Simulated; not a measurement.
**HfO2: one change and its effect**

System: HfO2 (12 atoms in the cell).
Method of the first run: Kohn-Sham DFT of a periodic cell, BLYP with D4, built-in PAW, no spin polarisation.

The structure derives from an entry of the Crystallography Open Database. Text and figures count atoms from 1; the logs count them from 0 in places.

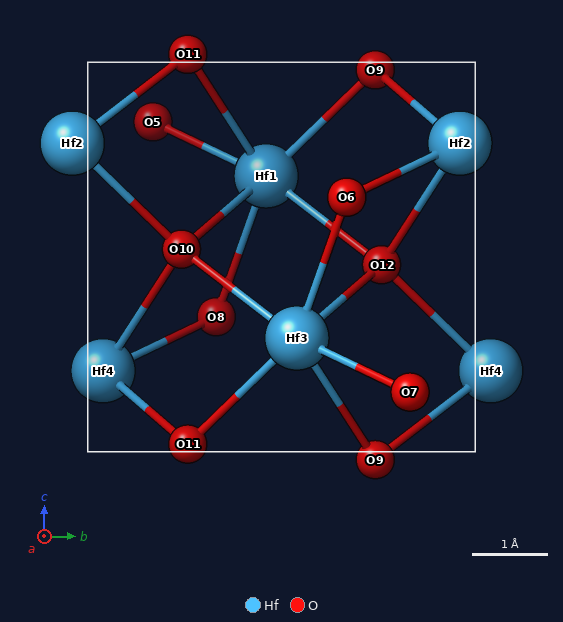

Figure 1. The input geometry (ball-and-stick view of the cell of the calculation, along the a axis; atoms are numbered from 1 in the order of the input). Near neighbours in the crystal (not all of them lie inside the picture): Hf has 7 O at 2.03 to 2.25 Å; O has 3 Hf at 2.03 to 2.12 Å; O has 4 Hf at 2.14 to 2.25 Å.

### Input file, the first run
```yaml
crystal:
  lattice:
    - [5.118, 0.0, 0.0]
    - [0.0, 5.1857, 0.0]
    - [-0.8586630598, 0.0, 5.2138671406]
  atoms:
    - { symbol: Hf, position: [0.2755, 0.4603, 0.708] }
    - { symbol: Hf, position: [0.7245, 0.9603, 0.792] }
    - { symbol: Hf, position: [0.7245, 0.5397, 0.292] }
    - { symbol: Hf, position: [0.2755, 0.0397, 0.208] }
    - { symbol: O, position: [0.0742, 0.1684, 0.8467] }
    - { symbol: O, position: [0.9258, 0.6684, 0.6533] }
    - { symbol: O, position: [0.9258, 0.8316, 0.1533] }
    - { symbol: O, position: [0.0742, 0.3316, 0.3467] }
    - { symbol: O, position: [0.4487, 0.7419, 0.9801] }
    - { symbol: O, position: [0.5513, 0.2419, 0.5199] }
    - { symbol: O, position: [0.5513, 0.2581, 0.0199] }
    - { symbol: O, position: [0.4487, 0.7581, 0.4801] }
hamiltonian:
  xc: blyp
  pseudopotentials: { kind: paw }
  dispersion: d4
kpoints:
  mp_grid: { grid: [5, 5, 5] }
scf:
  occupations: { method: fermi_dirac, width: 0.05 }
output:
  forces: true
  stress: true
relax:
  f_tol: 0.01
  max_steps: 40
  cell: { stress_tol: 0.05 }
```

Launched with:
```bash
dft run input.yaml --threads 4 --pin off --max-ram 11264MiB --backend cpu --events-out ev --progress --plain --runs-dir out
```

Hardware: 4 threads of Intel Xeon @ 2.50GHz (Skylake/Cascade Lake), 189 GiB of memory available, shared host.

### Output, shortened to warnings, some set-up lines, iterations and results (the first run)
```
Basis set: ecut = 420 eV, 2699 PW (Γ), exchange–correlation on 72×72×72 points (8 copies of the dense FFT grid, shifted against one another)
Symmetry: 4 space group operations
k-points: 39 of 125
Initial density: superposition of atomic densities (neutral atoms: chi_scale 0, normalization atom), corrected by the library's trained network
[...]
SCF iter   1: F=—  HF=-67562.478008 eV  |F-HF|=—  |Δ(HF+E_count)|=         —  Δρ=2.23e-2  dr2=4.89e-1  ethr=1.77e-3  ⟨swp⟩=5.3  Hψ=11169  notcnv=0  defer=108
SCF iter   2: F=—  HF=-67562.347108 eV  |F-HF|=—  |Δ(HF+E_count)|=   1.31e-1  Δρ=3.24e-3  dr2=9.96e-3  ethr=3.22e-4  ⟨swp⟩=2.0  Hψ=6659  notcnv=0  defer=387
SCF iter   3: F=—  HF=-67562.345312 eV  |F-HF|=—  |Δ(HF+E_count)|=   1.80e-3  Δρ=1.36e-3  dr2=1.49e-3  ethr=6.56e-6  ⟨swp⟩=2.0  Hψ=5525  notcnv=0  defer=387
SCF iter   4: F=—  HF=-67562.345646 eV  |F-HF|=—  |Δ(HF+E_count)|=   3.33e-4  Δρ=6.98e-4  dr2=5.45e-4  ethr=9.78e-7  ⟨swp⟩=2.0  Hψ=6143  notcnv=0  defer=387
SCF iter   5: F=—  HF=-67562.345729 eV  |F-HF|=—  |Δ(HF+E_count)|=   8.38e-5  Δρ=1.26e-4  dr2=2.26e-5  ethr=3.58e-7  ⟨swp⟩=2.7  Hψ=5823  notcnv=0  defer=387
[... 64 lines ...]
SCF iter   5: F=—  HF=-67562.441215 eV  |F-HF|=—  |Δ(HF+E_count)|=  8.15e-10  Δρ=5.14e-7  dr2=4.70e-10  ethr=1.00e-12  ⟨swp⟩=2.0  Hψ=6496  notcnv=0
SCF iter   6: F=—  HF=-67562.441215 eV  |F-HF|=—  |Δ(HF+E_count)|=  8.73e-11  Δρ=3.59e-7  dr2=1.76e-10  ethr=1.00e-12  ⟨swp⟩=2.6  Hψ=5972  notcnv=0
SCF iter   7: F=-67562.441215 eV  HF=-67562.441215 eV  |F-HF|=5.82e-11  |Δ(HF+E_count)|=  5.82e-11  Δρ=1.43e-7  dr2=1.49e-11  ethr=1.00e-12  ⟨swp⟩=4.0  Hψ=10770  notcnv=0
SCF 9 converged in 7 iterations: F = -67562.441215 eV  dr2 = 1.49e-11
relax step   9: F+E_penalty+E_count = -67562.44121550 eV  Δ(F+E_penalty+E_count) = -1.174e-3 eV  max|allowed force component| = 2.302e-3 eV/Å  Δτ_max = 0.0000 Å  P = +0.004 …
basis re-selected at this cell: Δ(F+E_penalty+E_count) = -1.174e-3 eV, ΔP = +0.005 GPa vs the last step (what re-selecting the basis moved, of the pressure what is left beyond the Pulay correction that the steps carried, after the strain that the cell walked since its last selection, with what the …
SCF converged after 7 iterations
Free energy (F): -67562.441215 eV
Harris-Foulkes:  -67562.441215 eV  (|F-HF|=5.82e-11)
Internal energy: -67562.441215 eV  (E = F + TS)
E sigma→0 (E₀):  -67562.441215 eV
Fermi energy:    16.074894 eV
--- Per-component energies (eV) ---
  E_band       = -19.044482
  E_kinetic    = 3087.537906
  E_local      = -24881.041676  (includes V_loc(G=0)·N_el)
  E_nonlocal   = -4587.756353
  E_hartree    = 11364.925164
  E_xc         = -1775.822887
  E_vxc        = -1791.518349  (∫ρ·V_xc dr)
  E_paw        = -29105.397575  (= ΣΔE_a)
  E_vpaw       = 5423.863230  (= ΣTr[D̂ρ^β])
  E_aug_tail   = 0.020366  (compensation charges beyond the density's cutoff)
  E_ewald      = -21661.205266
  E_disp       = -4.049460  (pairwise vdW)
  E_core_change = 0.348565  (= ΣΔE_core)
  E_smearing   = -0.000000  (= −TS)
  E_closure    = 0.000000  (closes the sum)
  Σ components = -67562.441215   (vs F -67562.441215, Δ=0.00e0)
--- Forces (eV/Å), atoms counted from 1 ---
  atom   1  Hf     0.00008837    -0.00230210    -0.00100167
  atom   2  Hf    -0.00008837    -0.00230210     0.00100167
  atom   3  Hf    -0.00008837     0.00230210     0.00100167
  atom   4  Hf     0.00008837     0.00230210    -0.00100167
  atom   5  O     -0.00011194    -0.00026940     0.00108092
  atom   6  O      0.00011194    -0.00026940    -0.00108092
  atom   7  O      0.00011194     0.00026940    -0.00108092
  atom   8  O     -0.00011194     0.00026940     0.00108092
  atom   9  O      0.00116709     0.00064789    -0.00010823
  atom  10  O     -0.00116709     0.00064789     0.00010823
  atom  11  O     -0.00116709    -0.00064789     0.00010823
  atom  12  O      0.00116709    -0.00064789    -0.00010823
  max |Σ_I F_I| component: 0.00e0 eV/Å
--- Stress (GPa, compression-positive) ---
        0.007790       0.000000      -0.008213
        0.000000      -0.002561      -0.000000
       -0.008213      -0.000000       0.006361
  P = ⅓ Tr σ = 0.0039 GPa (0.039 kbar)
--- Relaxed structure (7 steps of the walk, 7 accepted, 2 SCFs on fresh bases) ---
[...]
```

The second run used a changed input.

### The two runs side by side

| quantity | the first run | the second run |
| --- | --- | --- |
| outcome | converged | converged |
| free energy per atom (eV) | −5630.2034 | −5624.6635 |
| pressure (GPa) | 0.00 | 0.00 |
| volume per atom (Å³) | 11.84 | 11.62 |
| largest force (eV/Å) | 0.003 | 0.001 |
| SCF iterations | 56 | 58 |
| irreducible k-points | 39 | 39 |
| wall time (shared host) | 1.9 min | 1.7 min |

Which change of the input explains these differences?

The change (lines with − go, lines with + come):
```diff
-  xc: blyp
+  xc: revpbe
```

The total energies belong to different methods, so their difference says nothing on which is more stable or more accurate. The volume per atom goes from 11.84 to 11.62 Å³. The functional changes from BLYP to revPBE. The SCF takes 58 iterations over all geometry steps against 56.

### Output, shortened to warnings, some set-up lines, iterations and results (the second run)
```
Basis set: ecut = 420 eV, 2699 PW (Γ), exchange–correlation on 72×72×72 points (8 copies of the dense FFT grid, shifted against one another)
Symmetry: 4 space group operations
k-points: 39 of 125
Initial density: superposition of atomic densities (neutral atoms: chi_scale 0, normalization atom), corrected by the library's trained network
[...]
SCF iter   1: F=—  HF=-67495.915100 eV  |F-HF|=—  |Δ(HF+E_count)|=         —  Δρ=3.94e-3  dr2=1.43e-2  ethr=1.77e-3  ⟨swp⟩=5.5  Hψ=11223  notcnv=0  defer=98
SCF iter   2: F=—  HF=-67495.915932 eV  |F-HF|=—  |Δ(HF+E_count)|=   8.32e-4  Δρ=2.06e-3  dr2=2.85e-3  ethr=9.41e-6  ⟨swp⟩=2.0  Hψ=6474  notcnv=0  defer=127
SCF iter   3: F=—  HF=-67495.917090 eV  |F-HF|=—  |Δ(HF+E_count)|=   1.16e-3  Δρ=8.16e-4  dr2=8.61e-4  ethr=1.88e-6  ⟨swp⟩=2.0  Hψ=4099  notcnv=0  defer=127
SCF iter   4: F=—  HF=-67495.917319 eV  |F-HF|=—  |Δ(HF+E_count)|=   2.29e-4  Δρ=2.05e-4  dr2=6.75e-5  ethr=5.66e-7  ⟨swp⟩=2.0  Hψ=5495  notcnv=0  defer=127
SCF iter   5: F=—  HF=-67495.917352 eV  |F-HF|=—  |Δ(HF+E_count)|=   3.34e-5  Δρ=1.50e-4  dr2=2.49e-5  ethr=4.44e-8  ⟨swp⟩=2.0  Hψ=6162  notcnv=0  defer=127
[... 66 lines ...]
SCF iter   4: F=—  HF=-67495.962238 eV  |F-HF|=—  |Δ(HF+E_count)|=   4.13e-7  Δρ=6.77e-7  dr2=4.14e-10  ethr=2.34e-12  ⟨swp⟩=2.0  Hψ=5928  notcnv=0
SCF iter   5: F=—  HF=-67495.962238 eV  |F-HF|=—  |Δ(HF+E_count)|=  6.11e-10  Δρ=5.05e-7  dr2=1.89e-10  ethr=1.00e-12  ⟨swp⟩=5.0  Hψ=14004  notcnv=0
SCF iter   6: F=-67495.962238 eV  HF=-67495.962238 eV  |F-HF|=2.91e-11  |Δ(HF+E_count)|=   3.67e-9  Δρ=1.51e-7  dr2=2.58e-11  ethr=1.00e-12  ⟨swp⟩=4.0  Hψ=11741  notcnv=0
SCF 9 converged in 6 iterations: F = -67495.962238 eV  dr2 = 2.58e-11
relax step   9: F+E_penalty+E_count = -67495.96223838 eV  Δ(F+E_penalty+E_count) = -2.919e-4 eV  max|allowed force component| = 5.529e-4 eV/Å  Δτ_max = 0.0000 Å  P = +0.000 …
basis re-selected at this cell: Δ(F+E_penalty+E_count) = -2.919e-4 eV, ΔP = +0.002 GPa vs the last step (what re-selecting the basis moved, of the pressure what is left beyond the Pulay correction that the steps carried, after the strain that the cell walked since its last selection, with what the …
SCF converged after 6 iterations
Free energy (F): -67495.962238 eV
Harris-Foulkes:  -67495.962238 eV  (|F-HF|=2.91e-11)
Internal energy: -67495.962238 eV  (E = F + TS)
E sigma→0 (E₀):  -67495.962238 eV
Fermi energy:    16.196621 eV
--- Per-component energies (eV) ---
  E_band       = -0.176644
  E_kinetic    = 3092.078190
  E_local      = -24653.901061  (includes V_loc(G=0)·N_el)
  E_nonlocal   = -4597.660605
  E_hartree    = 11279.800684
  E_xc         = -1795.230187
  E_vxc        = -1820.768885  (∫ρ·V_xc dr)
  E_paw        = -29016.090745  (= ΣΔE_a)
  E_vpaw       = 5420.454526  (= ΣTr[D̂ρ^β])
  E_aug_tail   = 0.019755  (compensation charges beyond the density's cutoff)
  E_ewald      = -21800.102375
  E_disp       = -4.223433  (pairwise vdW)
  E_core_change = -0.652462  (= ΣΔE_core)
  E_smearing   = -0.000000  (= −TS)
  E_closure    = -0.000000  (closes the sum)
  Σ components = -67495.962238   (vs F -67495.962238, Δ=0.00e0)
--- Forces (eV/Å), atoms counted from 1 ---
  atom   1  Hf    -0.00003384    -0.00044042    -0.00034565
  atom   2  Hf     0.00003384    -0.00044042     0.00034565
  atom   3  Hf     0.00003384     0.00044042     0.00034565
  atom   4  Hf    -0.00003384     0.00044042    -0.00034565
  atom   5  O     -0.00055285     0.00008632     0.00011451
  atom   6  O      0.00055285     0.00008632    -0.00011451
  atom   7  O      0.00055285    -0.00008632    -0.00011451
  atom   8  O     -0.00055285    -0.00008632     0.00011451
  atom   9  O      0.00052934    -0.00034345    -0.00002631
  atom  10  O     -0.00052934    -0.00034345     0.00002631
  atom  11  O     -0.00052934     0.00034345     0.00002631
  atom  12  O      0.00052934     0.00034345    -0.00002631
  max |Σ_I F_I| component: 0.00e0 eV/Å
--- Stress (GPa, compression-positive) ---
       -0.000610       0.000000      -0.002539
        0.000000      -0.002230       0.000000
       -0.002539       0.000000       0.003275
  P = ⅓ Tr σ = 0.0001 GPa (0.001 kbar)
--- Relaxed structure (7 steps of the walk, 7 accepted, 2 SCFs on fresh bases) ---
[...]
```

For both runs: Points of doubt noted for this run: forces on files of another functional. Spin–orbit coupling is left out, which matters for Hf.
